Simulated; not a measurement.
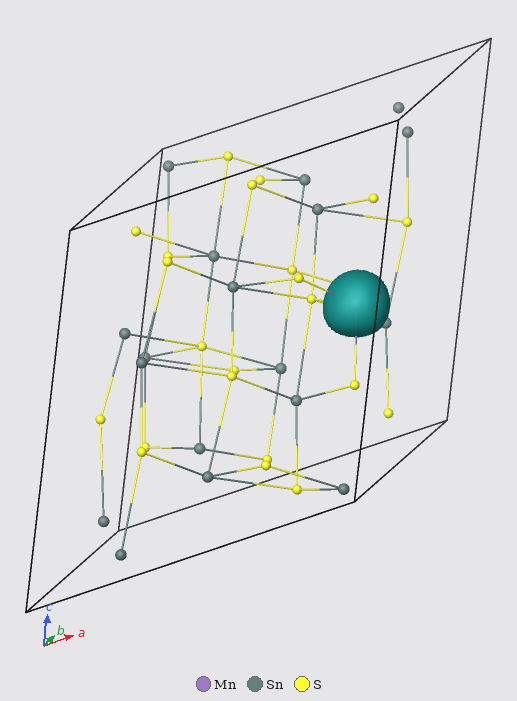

*MnSn19S20 (cell with a defect). Isosurfaces of the magnetisation density (up minus down) at +0.15 (teal) and −0.15 e/Å³ (pink), seen slightly off an axis. Sticks mark near contacts.*

Spin-polarised.

All numbers below come from DFT PBE, scalar-relativistic, plane waves, PAW.

The density is the valence pseudo-density of a PAW calculation; it isn't the true density close to the nuclei.

```xyz
40
Lattice="-2.0587 -5.9157 -8.2412 -2.0587 5.9157 -8.2412 8.2347 0.0000 -8.2412" Properties=species:S:1:pos:R:3 pbc="T T T"
Mn    1.8688   -3.8152  -13.2471
Sn   -0.0363    1.4592  -17.3934
Sn    0.0430    1.4705  -13.2525
Sn   -0.1941    1.4713   -9.2998
Sn    0.0528    1.4624   -5.0113
Sn   -2.0568   -4.4346   -9.1190
Sn    3.8615    1.4525  -21.5759
Sn    4.0698    1.4609  -17.3821
Sn    4.1190    1.4889  -13.2167
Sn    4.1132    1.4660   -9.0535
Sn    4.1224   -1.5208   -7.0696
Sn    2.0722    4.4213  -11.1912
Sn    0.0216   -1.5222  -15.3371
Sn    0.0117   -1.5127  -11.1819
Sn    0.0208   -1.5223   -7.0570
Sn   -0.0423   -1.5385   -2.9607
Sn    6.1870    4.3827  -15.3471
Sn    4.1402   -1.5252  -19.4497
Sn    4.1273   -1.4432  -15.3298
Sn    4.0485   -1.5239  -11.2639
S     2.1055   -1.4498  -13.5235
S     2.0516   -1.8489   -9.4038
S     0.0368    4.0841  -13.4986
S     0.0496    4.0556   -9.3425
S    -2.0768   -1.8608  -13.5647
S    -2.0265   -1.8240   -9.3946
S     6.2197   -1.8667  -13.4651
S     6.1325   -1.8751   -9.4607
S     4.1341    4.1003  -13.5155
S     2.1077   -1.8486  -17.5990
S     2.0504    1.7994  -15.5891
S     2.0927    1.8013  -11.4262
S     2.4451    1.7846   -6.9640
S     0.0890   -4.0949  -11.5579
S     0.0140   -4.1319   -7.3432
S    -1.9638    1.7624  -11.3718
S     6.1104    1.7744  -15.6475
S     6.2180    1.7833  -11.4504
S     4.1650   -4.0786  -15.5156
S     3.8101   -4.1113  -11.7452
```

Q: Where is the spin, and how is it ordered?

A: The largest spin moments sit on Mn: +4.0 μB in one cell of 40 atoms, with smaller moments on other sites: S (up to +0.06 μB): a single local moment. The cell of the calculation (40 atoms) carries 5.0 μB of net spin moment. Only one sign reaches the isovalue.

Time and hardware: the PBE relaxation behind this (40 atoms in its input) took 3 min (wall time) on 4 threads of Intel Xeon 6975P-C (Granite Rapids), with a peak memory of 5 GiB. Launch command: `dft run input.yaml --threads 4 --pin off --max-ram 10240MiB --backend cpu --events-out ev --progress --plain --runs-dir out`. The host was shared, and the program was a development build.
